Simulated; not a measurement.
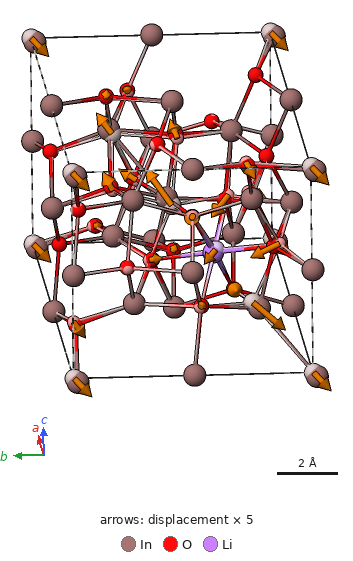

A relaxation of a defect cell of composition LiIn$_{16}$O$_{24}$. The starting structure is drawn faded, the final one solid; orange arrows show the displacements, 5 times their true length.

The picture is a ball-and-stick view of the cell of the calculation (origin shifted), seen from a free direction.

Atoms near the defect were shaken at random by about 0.05 Å in each direction, so part of the fall in energy undoes that.

Level of theory: DFT PBE, scalar-relativistic, plane waves, PAW. Set-up: plane-wave cutoff 420 eV; k-point mesh 2 × 2 × 2; occupations gaussian; smearing width 0.02 eV; mesh shifted by (0.5, 0.5, 0.5); collinear spin; atoms relaxed in a fixed cell; force threshold 0.03 eV/Å; at most 40 steps.

### Describe the change and its energy.

After 4 geometry steps the energy has fallen by 1.798 eV per cell of the calculation. The largest force component goes from 4.4 to 0.0094 eV/Å. The largest move is that of an In atom, 0.31 Å along [1 1 1]. Largest moves by element: In 0.31 Å, O 0.22 Å, Li 0.13 Å. The cell doesn't change. Among the contacts that change: In–Li 2.106 → 2.431 Å, In–Li 2.177 → 2.431 Å, Li–O 2.407 → 2.219 Å, Li–O 2.361 → 2.208 Å. Bond angles that change, for instance: In–O–In 125.6° → 138.5°, In–O–Li 55.1° → 67.2°, In–O–In 136.7° → 125.8°. The program noted that the starting moments weren't kept. Cost: 4.8 min on 8 threads of Arm Neoverse V1 (shared host), peak memory 4.2 GiB.

Limits of the set-up: the k-point mesh is coarse for a cell with partly filled bands; the periodic images lie only 8.1 Å apart, so the values are limited by the cell's size.
